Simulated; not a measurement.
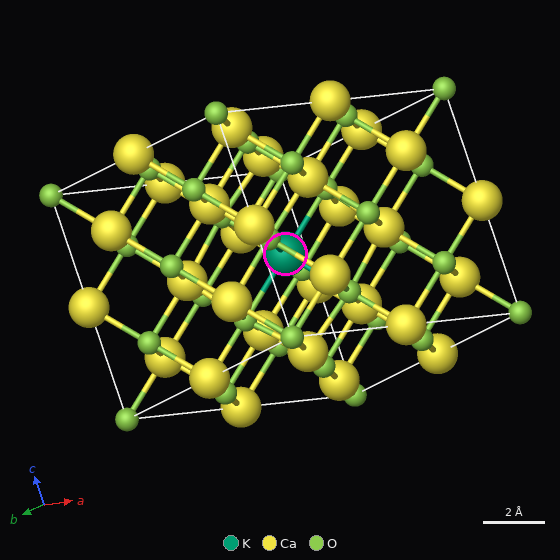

The figure gives a ball-and-stick picture of the atoms, viewed from a general direction. The lines enclose the supercell; boundary atoms appear with their images. The host is CaO, in a cell of 32 sites, and the cell is neutral. A ring marks the defect's site.

Question: How does this supercell depart from the perfect host?

Answer: Potassium on a calcium site (a substitutional impurity). It is bonded to six O in an octahedral arrangement at about 2.6 Å.

Electronic-structure method: DFT PBE, scalar-relativistic, plane waves, PAW. Parameters: wavefunction cutoff 420 eV, k-points on a 2×2×2 grid, Gaussian smearing of 0.01 eV, collinear spins.

Question: Does a spin moment come with the defect?

Answer: Yes, 1.0 μB in the cell.

The atoms were relaxed in the host's cell with DFT PBE, scalar-relativistic, plane waves, PAW.

The PBE relaxation behind this (32 atoms in its input) took 32 s (wall time) on 4 threads of Intel Xeon Platinum 8488C (Sapphire Rapids), with a peak memory of 1.6 GiB. The machine was shared, so the time is rough. The program was a development build.
